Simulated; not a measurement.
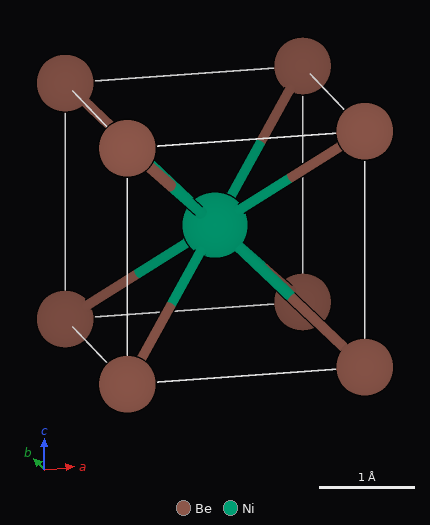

The starting point is solid BeNi (set up in Pm-3m). A ball-and-stick model of the cell of the calculation, seen slightly off an axis.

Theory: DFT PBEsol, scalar-relativistic, plane waves, PAW. Settings: plane-wave cutoff 420 eV; k-point mesh 16 × 16 × 16; occupations gaussian; smearing width 0.1 eV; no spin polarisation.

Change: Equal strain along all axes, −4.0 %, is applied. Symmetry leaves the atoms no freedom, so this is a single point.

### What is the effect?

Some distances before and after: Be–Ni 2.237 → 2.148 Å. The space group stays Pm-3m (No. 221). The energy rises by 87.0 meV per atom. Pressure: 0.0 GPa before, 31.3 GPa after. All forces vanish by symmetry. It is metallic before and after.

The changed structure in the same view:

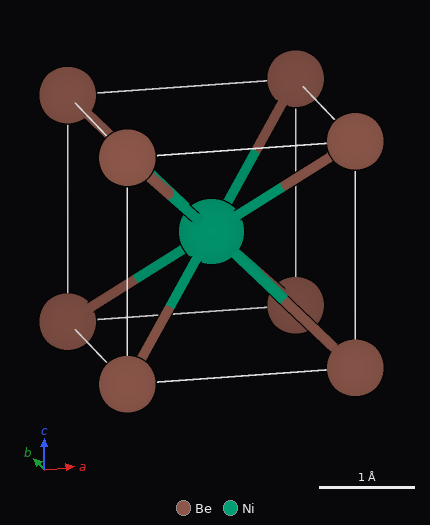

Of two of the runs behind this (PBEsol single point; inputs of 2 atoms), the shorter needed 1.1 s of wall time and the longer 2 s, on one thread (processor not recorded). The program was a development build.
